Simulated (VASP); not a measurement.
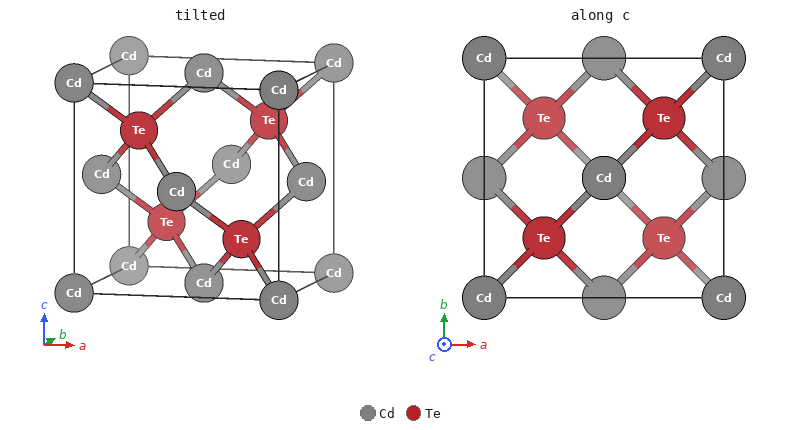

CdTe, zinc blende type, space group F-43m (No. 216), a = 6.410 Å, b = 6.410 Å, c = 6.410 Å, α = 90.00°, β = 90.00°, γ = 90.00°. A ball-and-stick rendering, viewed slightly off an axis and along the c axis. The frame is the conventional unit cell; atoms at its boundary are shown with their periodic copies. This one geometry was run with four functionals. The cell is a structure as deposited in the Crystallography Open Database.

Alike in all runs: VASP 6.6.1; cutoff 520 eV; k mesh 6 × 6 × 6 on the run's cell of 2 atoms; occupations fermi-dirac, width 0.02 eV; no spin polarisation; no spin-orbit coupling. LDA runs use LDA potentials, the others PBE ones.

| level | pressure (GPa) | gap (eV) |
| --- | --- | --- |
| LDA | 0.3 | 0.65 |
| r2SCAN | 3.4 | 1.38 |
| PBEsol | ? | ? |
| PBE | 4.4 | 0.87 |

Fill in the row of PBEsol.

Answer. Pressure 1.9 GPa; gap 0.76 eV. That is between LDA and r2SCAN in pressure.

Order the levels by the equilibrium volume that these pressures point to, smallest first.

Answer. LDA (0.3 GPa), PBEsol (1.9 GPa), r2SCAN (3.4 GPa), PBE (4.4 GPa). A higher pressure at one volume points to a larger equilibrium volume, as long as the bulk moduli are alike; rows a few tenths of a GPa apart can't be told apart.

Gaps are the least found among the computed k-points, which can miss the band edges.

Caveat: rows whose functional differs from that of their potentials carry a shift in pressure and volume, which can reorder them; spin-orbit coupling is left out, which shifts the gaps of compounds of heavy elements; semilocal functionals give gaps below the measured ones.

Wall time of the runs with 2 atoms in the input: LDA single point, 7 s; PBEsol single point, 8.6 s; PBE single point, 9.3 s; r2SCAN single point, 36 s. They ran on 4 MPI ranks of AMD EPYC 7R13 (Zen 3). Launch command: `mpirun -np 4 vasp_std > vasp.out`. Each time covers all that its run computed. The hosts were shared, so the times are rough.
